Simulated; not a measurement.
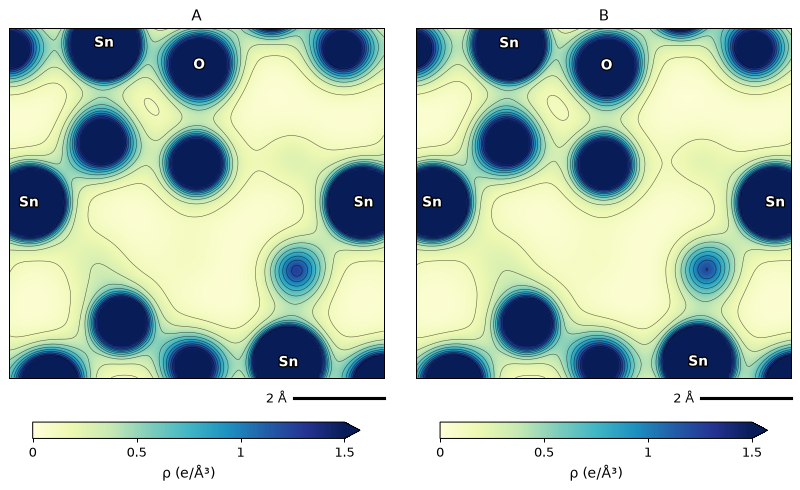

SnO$_{2}$. The valence electron density of two cells that differ in size and shape, on the (111) plane of each (indices in the axes of the calculation cell), at one length scale and on one colour scale: B has 14.3 Å³ an atom and A 13.8.

The calculation used an electronic-structure code, DFT PBE, scalar-relativistic, plane waves, PAW.

Core electrons are frozen (PAW), and the valence fields are smoothed inside the atomic spheres.

The larger cell:

```
CELL_PARAMETERS angstrom
5.10108 0.00000 0.00000
0.00000 5.95768 0.00000
0.00000 0.00000 5.64964
ATOMIC_POSITIONS crystal
Sn 0.50000 0.66517 0.75000
Sn 0.00000 0.83483 0.25000
Sn 0.50000 0.33483 0.25000
Sn 0.00000 0.16517 0.75000
O 0.73012 0.60706 0.07817
O 0.23012 0.89294 0.92183
O 0.76988 0.89294 0.57817
O 0.26988 0.60706 0.42183
O 0.73012 0.39294 0.57817
O 0.23012 0.10706 0.42183
O 0.76988 0.10706 0.07817
O 0.26988 0.39294 0.92183
```

The smaller cell: a = 4.975 Å, b = 6.048 Å, c = 5.510 Å, α = 90.00°, β = 90.00°, γ = 90.00°.

**What does the compression do to the bonding and the properties?**

From the larger cell to the smaller, one Sn–O contact goes from 2.22 to 2.17 Å, and the density at its midpoint from 0.47 to 0.52 e/Å³; the pressure goes from −19 to −16 GPa.

PAW datasets: the set soft_1.

Timing: two timed runs behind this (PBE single point; inputs of 12 atoms) needed 12 s of wall time each, on 4 threads of Intel Xeon Platinum 8488C (Sapphire Rapids). Launch command: `dft run input.yaml --threads 4 --pin off --max-ram 8192MiB --backend cpu --events-out ev --progress --plain --runs-dir out`. The hosts were shared, and the program was a development build.
